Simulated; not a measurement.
## Run report: Ni₂Ge, single-point calculation

System: Ni₂Ge (6 atoms in the cell).
Method: DFT PBEsol, scalar-relativistic, plane waves, PAW, spin-polarised.

The structure derives from a Materials Project entry. Figures and captions count atoms from 1; the log counts them from 0 in places.

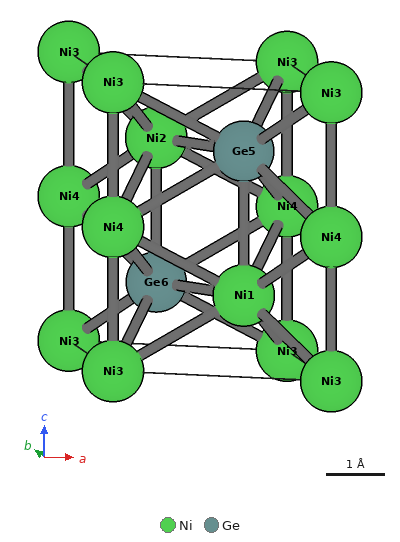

Figure 1. The structure as given in the input (ball-and-stick view of the cell of the calculation, seen slightly off an axis; atoms are numbered from 1 in the order of the input). An atom can appear more than once, as a periodic image.

### Results in brief

```tsv
quantity	value
outcome	converged
space group (tolerance 0.01 Å)	P6₃/mmc (194)
electrons treated	100
free energy	−31728.9234 eV
Fermi energy	18.080 eV
gap on the k-point mesh	none (metallic)
net moment of the cell	0.00 μB
integrated absolute moment	0.00 μB
pressure	−1.30 GPa
largest force (length of the vector)	under 0.001 eV/Å
hardware	1 thread of Intel Xeon @ 2.70GHz, 189 GiB of memory available, shared host
wall time	21 s
peak memory	0.47 GiB
```

### Notes

Warnings of the run: starting moments were lost or changed.

### Input file
```yaml
crystal:
  lattice:
    - [3.9798102787, 0.0, 0.0]
    - [-1.9899051393, 3.4466168036, 0.0]
    - [0.0, 0.0, 5.02387811]
  atoms:
    - { symbol: Ni, position: [0.66666667, 0.33333333, 0.25], spin: 2.0 }
    - { symbol: Ni, position: [0.33333333, 0.66666667, 0.75], spin: 2.0 }
    - { symbol: Ni, position: [0.0, 0.0, 0.0], spin: 2.0 }
    - { symbol: Ni, position: [0.0, 0.0, 0.5], spin: 2.0 }
    - { symbol: Ge, position: [0.66666667, 0.33333333, 0.75] }
    - { symbol: Ge, position: [0.33333333, 0.66666667, 0.25] }
basis:
  ecutwfc: 420
kpoints:
  mp_grid: { grid: [6, 6, 4] }
hamiltonian:
  xc: pbesol
scf:
  occupations: { method: gaussian, width: 0.1 }
  lower_state_search: "off"
output:
  forces: true
  stress: true
  eigenvalues: true
  populations: true
magnetization:
  spin_polarized: true
```

Launched with:
```bash
dft run input.yaml --threads 1 --pin off --max-ram 2560MiB --backend cpu --events-out ev --progress --plain --runs-dir out
```

### Output
```
Engine: dft, x86_64-unknown-linux-gnu
Pseudopotentials: kind: paw
Pseudopotential: Ni, paw, valence charge 18, recommended cutoff 420 eV (normal), Ni.paw
Pseudopotential: Ge, paw, valence charge 14, recommended cutoff 420 eV (normal), Ge.paw
Functional definition: PBEsol
  exchange = pbesol_x
  correlation = pbesol_c
Crystal: 6 atoms, lattice volume = 68.912 Å³
Basis set: ecut = 420 eV, 1397 PW (Γ), exchange–correlation on 54×54×72 points (8 copies of the dense FFT grid, shifted against one another)
Bands: 65, of which v1, the nominal top of the filled ones, is band 50 counted from 1 (49 counted from 0)
Symmetry: 24 space group operations
Space group: P63/mmc (ITA 194), of the structure as read, at distance tolerance 4.1e-5 Å
Magnetic group: BNS 194.263 (UNI 1493), of the structure as read, at distance tolerance 4.1e-5 Å
k-points: 21 of 144
Non-local potential: Ni, projectors of the file, l = 0: 3, l = 1: 2, l = 2: 3, l = 3: 1
Non-local potential: Ge, projectors of the file, l = 0: 2, l = 1: 2, l = 2: 3, l = 3: 1
PAW form: soft (Blöchl's): semilocal exchange-correlation on the pseudo side does not see the compensation charge
PAW frozen core: Ni, regenerated for the run's functional, and the local potential with it (the file was generated under x = pbe(κ = 0.804, μ = 0.2195149727645171), c = pbe(β = 0.06672455060314922))
PAW frozen core: Ge, regenerated for the run's functional, and the local potential with it (the file was generated under x = pbe(κ = 0.804, μ = 0.2195149727645171), c = pbe(β = 0.06672455060314922))
PAW one-centre angular grid: Ni, 590 points (default); XC on 64 Gauss nodes
PAW one-centre angular grid: Ge, 590 points (default); XC on 64 Gauss nodes
Initial density: superposition of atomic densities (chi_scale 0.1, normalization cell)
Starting moments: Σ|m| = 8 μB on 4 of 6 sites
Initial wavefunctions: pseudopotential atomic-orbital guess
Functional: x = pbesol(κ = 0.804, μ = 0.12345679012345678), c = pbesol(β = 0.046)
SCF iter   1: F=—  HF=-31727.603487 eV  |F-HF|=—  |Δ(HF+E_count)|=         —  Δρ=2.11e-1 (↑1.19e-1 ↓2.11e-1)  dr2=6.45e0  dr2_m=1.69e1  M=1.509 μB ∫|m|=2.286 μB  β_m=0.30  ethr=3.10e-3  ⟨swp⟩=5.1  Hψ=8658  notcnv=0  defer=24
preconditioner: auto → Resta (q_TF=auto, 2.903 Å⁻¹)  ε∞=6.0  [insulator: Δε(μ)=0.117 eV  Ē_g=16.572 eV  σ=0.100 eV  W_gap=0.55  n_scr=22 (ndim 8)  ℏωp=36.9 eV  f_vac=0.000  D(μ)=1.58/eV (n_scr^D=8)  ε∞_Penn≈6.0]
spin=Collinear: Resta preconditioning applied to the charge; magnetization (m = ρ↑ − ρ↓) channel mixes plain (no charge-response kernel on spin).
SCF iter   2: F=—  HF=-31726.859917 eV  |F-HF|=—  |Δ(HF+E_count)|=   7.44e-1  Δρ=1.55e-1 (↑1.55e-1 ↓1.43e-1)  dr2=5.67e-1  dr2_m=1.39e1  M=2.045 μB ∫|m|=2.838 μB  β_m=0.30  ethr=3.10e-3  ⟨swp⟩=2.5  Hψ=4185  notcnv=0  defer=329
Mixer restart at iter 2: flushing history
preconditioner: auto → Kerker (q_TF=auto, 2.903 Å⁻¹)  [metal: Δε(μ)=0.015 eV  Ē_g=16.639 eV  σ=0.100 eV  W_gap=0.08  n_scr=22 (ndim 8)  ℏωp=36.9 eV  f_vac=0.000  D(μ)=4.89/eV (n_scr^D=52)]
spin=Collinear: Kerker preconditioning applied to the charge; magnetization (m = ρ↑ − ρ↓) channel mixes plain (no charge-response kernel on spin).
spin-set hold released at iteration 2 (the charge has settled, or the pull on large starting moments outlasts its swing): the magnetisation degrees of freedom join the quasi-Newton model from the next iteration; the mixer history was flushed
SCF iter   3: F=—  HF=-31727.653652 eV  |F-HF|=—  |Δ(HF+E_count)|=   7.94e-1  Δρ=1.33e-1 (↑1.14e-1 ↓1.33e-1)  dr2=7.59e-1  dr2_m=9.51e0  M=1.491 μB ∫|m|=2.259 μB  β_m=0.56  ethr=5.67e-4  ⟨swp⟩=2.3  Hψ=4024  notcnv=0  defer=336
SCF iter   4: F=—  HF=-31731.683120 eV  |F-HF|=—  |Δ(HF+E_count)|=    4.03e0  Δρ=1.29e-1 (↑1.29e-1 ↓1.13e-1)  dr2=2.53e1  dr2_m=3.56e-1  M=0.441 μB ∫|m|=0.770 μB  β_m=0.45  ethr=5.67e-4  ⟨swp⟩=4.0  Hψ=5986  notcnv=0  defer=339
SCF iter   5: F=—  HF=-31729.220097 eV  |F-HF|=—  |Δ(HF+E_count)|=    2.46e0  Δρ=5.25e-2 (↑5.25e-2 ↓4.75e-2)  dr2=4.73e0  dr2_m=8.21e-2  M=-0.045 μB ∫|m|=0.178 μB  β_m=0.32  ethr=5.67e-4  ⟨swp⟩=3.5  Hψ=6352  notcnv=0  defer=328
SCF iter   6: F=—  HF=-31728.878375 eV  |F-HF|=—  |Δ(HF+E_count)|=   3.42e-1  Δρ=1.33e-2 (↑1.11e-2 ↓1.33e-2)  dr2=9.71e-2  dr2_m=5.29e-2  M=-0.012 μB ∫|m|=0.192 μB  β_m=0.66  ethr=5.67e-4  ⟨swp⟩=2.7  Hψ=4293  notcnv=0  defer=324
SCF iter   7: F=—  HF=-31728.918436 eV  |F-HF|=—  |Δ(HF+E_count)|=   4.01e-2  Δρ=6.85e-3 (↑6.85e-3 ↓3.41e-3)  dr2=2.15e-2  dr2_m=8.95e-3  M=0.075 μB ∫|m|=0.177 μB  β_m=0.83  ethr=9.71e-5  ⟨swp⟩=2.1  Hψ=3163  notcnv=0  defer=321
SCF iter   8: F=—  HF=-31728.923626 eV  |F-HF|=—  |Δ(HF+E_count)|=   5.19e-3  Δρ=2.40e-3 (↑1.47e-3 ↓2.40e-3)  dr2=4.72e-3  dr2_m=1.19e-3  M=0.030 μB ∫|m|=0.055 μB  β_m=0.76  ethr=2.15e-5  ⟨swp⟩=2.1  Hψ=3617  notcnv=0  defer=321
SCF iter   9: F=—  HF=-31728.923185 eV  |F-HF|=—  |Δ(HF+E_count)|=   4.41e-4  Δρ=1.30e-3 (↑6.28e-4 ↓1.30e-3)  dr2=3.84e-4  dr2_m=5.40e-4  M=0.018 μB ∫|m|=0.037 μB  β_m=0.88  ethr=4.72e-6  ⟨swp⟩=2.0  Hψ=3230  notcnv=0  defer=321
SCF iter  10: F=—  HF=-31728.923518 eV  |F-HF|=—  |Δ(HF+E_count)|=   3.33e-4  Δρ=6.83e-4 (↑6.83e-4 ↓6.23e-4)  dr2=4.38e-4  dr2_m=9.20e-5  M=0.006 μB ∫|m|=0.014 μB  β_m=0.94  ethr=3.84e-7  ⟨swp⟩=2.0  Hψ=3824  notcnv=0  defer=321
SCF iter  11: F=—  HF=-31728.923419 eV  |F-HF|=—  |Δ(HF+E_count)|=   9.94e-5  Δρ=1.53e-4 (↑1.53e-4 ↓1.01e-4)  dr2=1.83e-5  dr2_m=1.47e-6  M=0.001 μB ∫|m|=0.001 μB  β_m=0.91  ethr=3.84e-7  ⟨swp⟩=2.0  Hψ=3828  notcnv=0  defer=321
SCF iter  12: F=—  HF=-31728.923432 eV  |F-HF|=—  |Δ(HF+E_count)|=   1.28e-5  Δρ=1.25e-4 (↑1.14e-4 ↓1.25e-4)  dr2=2.76e-5  dr2_m=1.52e-7  M=-0.000 μB ∫|m|=0.001 μB  β_m=0.94  ethr=1.83e-8  ⟨swp⟩=2.0  Hψ=3628  notcnv=0  defer=321
SCF iter  13: F=—  HF=-31728.923429 eV  |F-HF|=—  |Δ(HF+E_count)|=   2.53e-6  Δρ=2.19e-5 (↑7.55e-6 ↓2.19e-5)  dr2=3.00e-7  dr2_m=6.76e-8  M=-0.000 μB ∫|m|=0.000 μB  β_m=0.97  ethr=1.83e-8  ⟨swp⟩=2.0  Hψ=2984  notcnv=0  defer=321
SCF iter  14: F=—  HF=-31728.923429 eV  |F-HF|=—  |Δ(HF+E_count)|=   9.56e-9  Δρ=1.16e-5 (↑9.56e-6 ↓1.16e-5)  dr2=2.18e-7  dr2_m=1.40e-9  M=-0.000 μB ∫|m|=0.000 μB  β_m=0.99  ethr=1.00e-10  ⟨swp⟩=9.7  Hψ=13067  notcnv=0
SCF iter  15: F=—  HF=-31728.923429 eV  |F-HF|=—  |Δ(HF+E_count)|=   1.85e-9  Δρ=1.25e-5 (↑1.25e-5 ↓1.22e-5)  dr2=3.31e-7  dr2_m=1.83e-10  M=-0.000 μB ∫|m|=0.000 μB  β_m=0.72  ethr=2.18e-10  ⟨swp⟩=2.0  Hψ=3168  notcnv=0
SCF iter  16: F=—  HF=-31728.923429 eV  |F-HF|=—  |Δ(HF+E_count)|=   1.35e-8  Δρ=7.45e-6 (↑7.45e-6 ↓7.33e-6)  dr2=1.20e-7  dr2_m=3.97e-11  M=-0.000 μB ∫|m|=0.000 μB  β_m=0.86  ethr=2.18e-10  ⟨swp⟩=1.0  Hψ=2409  notcnv=0
SCF iter  17: F=-31728.923429 eV  HF=-31728.923429 eV  |F-HF|=1.53e-8  |Δ(HF+E_count)|=   6.93e-9  Δρ=2.62e-6 (↑2.62e-6 ↓2.62e-6)  dr2=1.51e-8  dr2_m=7.92e-12  M=-0.000 μB ∫|m|=0.000 μB  ethr=1.00e-10  ⟨swp⟩=3.0  Hψ=6654  notcnv=0
WARN: the starting moments were not kept: the SCF closed with an absolute magnetisation of 4.2e-6 μB, where they sum to 8 μB in size (4 sites). That is at most 0.1 of that sum. Measured as dr2_m measures the in/out step, that magnetisation stands 1.0e-11 eV from none, at or under the dr2_threshold of 1.0e-7 eV: it is no larger than a step whose dr2_m would equal this threshold. The system may hold no moment; this SCF shows only that its start led to no more than that. To try another start: raise the starting moments (crystal.atoms[].spin, magnetization.per_species, magnetization.initial_magnetization, or on a non-collinear deck that types none of these the spinor_matrix: blocks that start its atoms; where the total moment is fixed, keep their sum and leave initial_magnetization as it is; typed ones take the place of any that the run laid by itself, positive ones on a crystal's lanthanoids without a Hubbard term where scf.initial_density.shell_occupations: [] is typed) or, if the notice of its spin-set hold's release reads "site moments contracting" or "site moments show no strong build", lengthen the hold (scf.mixing.spin_hold: { on: { confirm: 4 } }). Each may lead to a state that holds a moment. A second SCF, from the converged charge density, with the starting moments and any scf.initial_density.shell_occupations laid on it anew, would have followed, and was not run: the deck does not ask for one (magnetization.retry_lost_moments is false, the default). To let it run, set magnetization.retry_lost_moments: true and run the deck again, where that key's refused combinations let it; where memory then withholds it, that run's warning says so.
SCF 1 converged in 17 iterations: F = -31728.923429 eV  dr2 = 1.51e-8
  greatest PAW one-centre occupation: 1.001 electrons in one spin orbital (limit 2), on the Ni atom at site 1 (counted from 0), in its partial waves of l = 1
```

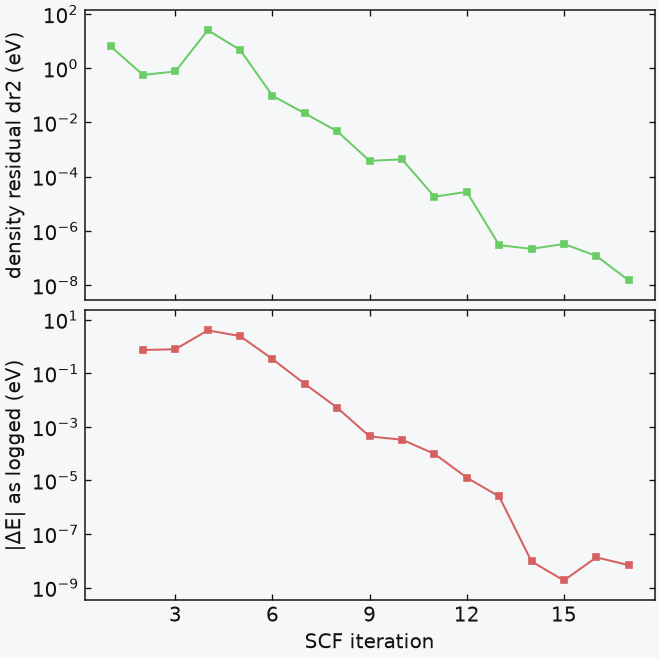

Figure 2. Convergence of the self-consistent field: density residual dr2 and size of the energy change against the SCF iteration. The residual comes down, with one marked jump up, by a factor of about 30, at step 4.

```
SCF converged after 17 iterations
Magnetization: -0.0000 μB (50.0000 up, 50.0000 down)
Absolute magnetization: 0.0000 μB (∫|ρ↑−ρ↓|, with the PAW one-centre terms)
Spin contamination: 0.0000 ħ² per cell (⟨S²⟩ above its minimum at these occupations)
Per-site moments (μB) at R_I (Å): [(-3.7294590003036e-7, 0.9478196209895361), (-3.729459001664078e-7, 0.9478196209895361), (-1.1706024925201543e-6, 1.0361748601875), (-1.1706024926032514e-6, 1.0361748601875), (-1.2562267302768514e-9, 0.9478196209895361), (-1.2562269874614813e-9, 0.9478196209895361)]
Free energy (F): -31728.923429 eV
Harris-Foulkes:  -31728.923429 eV  (|F-HF|=1.53e-8)
Internal energy: -31728.910896 eV  (E = F + TS)
E sigma→0 (E₀):  -31728.917163 eV
Entropy (-TS):   -0.012533 eV (-2.089 meV/atom)
Fermi energy:    18.080490 eV
--- Per-component energies (eV) ---
  E_band       = -1188.951143
  E_kinetic    = 1370.427482
  E_local      = -17792.007540  (includes V_loc(G=0)·N_el)
  E_nonlocal   = 3406.636277
  E_hartree    = 7577.200581
  E_xc         = -491.799374
  E_vxc        = -572.219079  (∫ρ·V_xc dr)
  E_paw        = -10357.674490  (= ΣΔE_a)
  E_vpaw       = -2756.192100  (= ΣTr[D̂ρ^β])
  E_aug_tail   = 0.002117  (compensation charges beyond the density's cutoff)
  E_ewald      = -15444.320977
  E_core_change = 2.625028  (= ΣΔE_core)
  E_smearing   = -0.012533  (= −TS)
  E_closure    = 0.000000  (closes the sum)
  Σ components = -31728.923429   (vs F -31728.923429, Δ=0.00e0)
--- Forces (eV/Å), atoms counted from 1 ---
  atom   1  Ni    -0.00000000     0.00000000     0.00000000
  atom   2  Ni     0.00000000    -0.00000000     0.00000000
  atom   3  Ni    -0.00000000     0.00000000     0.00000000
  atom   4  Ni    -0.00000000     0.00000000     0.00000000
  atom   5  Ge    -0.00000000     0.00000000     0.00000000
  atom   6  Ge     0.00000000    -0.00000000     0.00000000
  max |Σ_I F_I| component: 1.85e-17 eV/Å
--- Stress (GPa, compression-positive) ---
       -1.318756      -0.000000       0.000000
        0.000000      -1.318756       0.000000
        0.000000       0.000000      -1.250772
  P = ⅓ Tr σ = -1.2961 GPa (-12.961 kbar)
--- Band table (eV; the first three rows and the last of 42) ---
  k-point 0 ↑: bands = ["-84.9708", "-84.9702", "-84.7041", "-84.6941", "-45.5859", "-45.5859", "-45.5840", "-45.5840", "-45.4606", "-45.4576", "-45.3479", "-45.2477", "-45.2477", "-45.2408", "-45.2408", "-45.2384", "-6.7254", "-6.7159", "-6.6950", "-6.6950", "-6.6619", "-6.6619", "-6.6601", "-6.6601", "-6.6598", "-6.6598", "5.0619", "9.1540", "11.7537", "13.2287", "13.2287", "14.3348", "14.3348", "14.5700", "14.7405", "14.7405", "15.1173", "15.1173", "16.2013", "16.2013", "16.3877", "16.8574", "16.8574", "16.8890", "16.8890", "17.0148", "17.5232", "17.5232", "18.2582", "20.2277", "20.8254", "20.8254", "20.9802", "20.9802", "21.2596", "22.4165", "22.5872", "22.5872", "26.7173", "26.7173", "27.3563", "28.0572", "28.0572", "28.8489", "28.8902"]
  k-point 1 ↑: bands = ["-84.9707", "-84.9702", "-84.7026", "-84.6955", "-45.5856", "-45.5856", "-45.5842", "-45.5842", "-45.4603", "-45.4581", "-45.3318", "-45.2544", "-45.2467", "-45.2467", "-45.2419", "-45.2419", "-6.7222", "-6.7154", "-6.6921", "-6.6921", "-6.6721", "-6.6721", "-6.6578", "-6.6578", "-6.6545", "-6.6545", "5.4270", "8.0287", "12.7268", "13.3094", "13.3094", "13.9823", "13.9823", "14.5972", "14.9746", "14.9746", "15.1142", "15.1142", "16.2199", "16.4174", "16.4174", "16.8658", "16.8658", "16.8661", "16.8661", "16.9705", "17.3594", "17.3594", "18.7401", "20.2450", "20.5195", "20.9545", "20.9545", "21.3527", "21.3527", "22.2266", "22.2266", "23.4518", "24.7248", "24.7248", "26.1830", "26.8452", "30.0493", "30.0493", "30.1662"]
  k-point 2 ↑: bands = ["-84.9705", "-84.9705", "-84.6991", "-84.6991", "-45.5849", "-45.5849", "-45.5849", "-45.5849", "-45.4593", "-45.4593", "-45.2931", "-45.2931", "-45.2443", "-45.2443", "-45.2443", "-45.2443", "-6.7169", "-6.7169", "-6.6838", "-6.6838", "-6.6838", "-6.6838", "-6.6543", "-6.6543", "-6.6543", "-6.6543", "6.4798", "6.4798", "13.5645", "13.5645", "13.5645", "13.5645", "13.9977", "13.9977", "15.1068", "15.1068", "15.1068", "15.1068", "16.4202", "16.4202", "16.7957", "16.7957", "16.7957", "16.7957", "16.9760", "16.9760", "16.9760", "16.9760", "19.5016", "19.5016", "21.3427", "21.3427", "21.3427", "21.3427", "22.4895", "22.4895", "22.8187", "22.8187", "22.8187", "22.8187", "25.1234", "25.1234", "32.7897", "32.7897", "32.7897"]
  k-point 20 ↓: bands = ["-84.9703", "-84.9703", "-84.6992", "-84.6992", "-45.5865", "-45.5865", "-45.5853", "-45.5853", "-45.4609", "-45.4609", "-45.2919", "-45.2919", "-45.2463", "-45.2463", "-45.2408", "-45.2408", "-6.7136", "-6.7136", "-6.6811", "-6.6811", "-6.6764", "-6.6764", "-6.6624", "-6.6624", "-6.6599", "-6.6599", "8.4848", "8.4848", "11.5227", "11.5227", "12.3984", "12.3984", "14.4225", "14.4225", "15.2800", "15.2800", "15.4019", "15.4019", "15.7540", "15.7540", "16.0194", "16.0194", "16.5901", "16.5901", "16.8506", "16.8506", "16.9822", "16.9822", "17.0236", "17.0236", "17.8880", "17.8880", "23.4387", "23.4387", "24.4607", "24.4607", "25.9189", "25.9189", "26.9072", "26.9072", "27.6587", "27.6587", "27.7807", "27.7807", "34.9032"]
--- Löwdin populations: 6 sites ---
  site symbol       q [e]    m [muB]
     0     Ni     17.5551    -0.0000
     1     Ni     17.5551    -0.0000
     2     Ni     17.5348    -0.0000
     3     Ni     17.5348    -0.0000
     4     Ge     14.5531     0.0000
     5     Ge     14.5531     0.0000
  spilling = 0.007140 (of n_electrons = 100.000000)
```

### File populations.tsv
```
# site	symbol	l	j	q_up	q_dn
# orbitals = lowdin
# n_electrons = 100.000000
# spilling = 0.007140
0	Ni	0_3S	-	0.994306	0.994306
0	Ni	0_4S	-	0.297081	0.297081
0	Ni	1_3P	-	2.996858	2.996858
0	Ni	2_3D	-	4.489319	4.489319
1	Ni	0_3S	-	0.994306	0.994306
1	Ni	0_4S	-	0.297081	0.297081
1	Ni	1_3P	-	2.996858	2.996858
1	Ni	2_3D	-	4.489319	4.489319
2	Ni	0_3S	-	0.996654	0.996654
2	Ni	0_4S	-	0.296775	0.296775
2	Ni	1_3P	-	2.998572	2.998572
2	Ni	2_3D	-	4.475401	4.475402
3	Ni	0_3S	-	0.996654	0.996654
3	Ni	0_4S	-	0.296775	0.296775
3	Ni	1_3P	-	2.998572	2.998572
3	Ni	2_3D	-	4.475401	4.475402
4	Ge	0_4S	-	0.730142	0.730142
4	Ge	1_4P	-	1.547616	1.547616
4	Ge	2_3D	-	4.998768	4.998768
5	Ge	0_4S	-	0.730142	0.730142
5	Ge	1_4P	-	1.547616	1.547616
5	Ge	2_3D	-	4.998768	4.998768
```

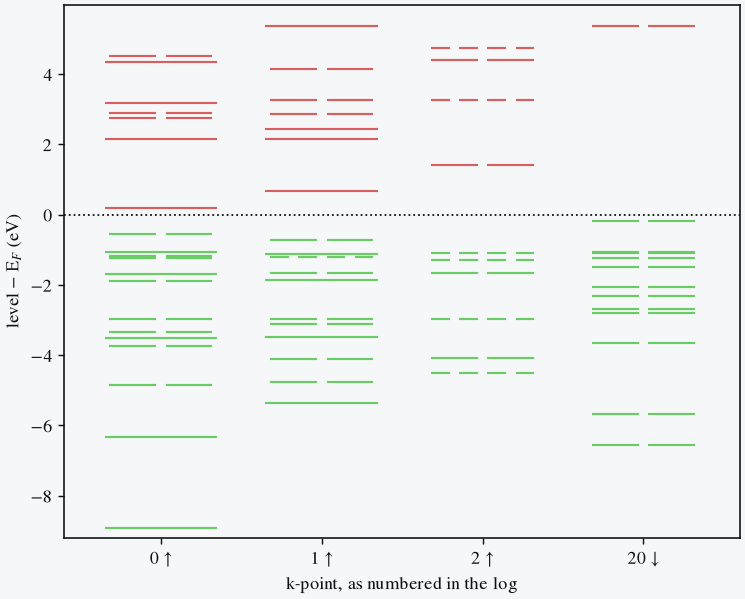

Figure 3. Kohn–Sham levels near the Fermi level (dotted) at the few k-points that the log prints; levels within 0.02 eV of each other stand side by side. The system is metallic on the full mesh.
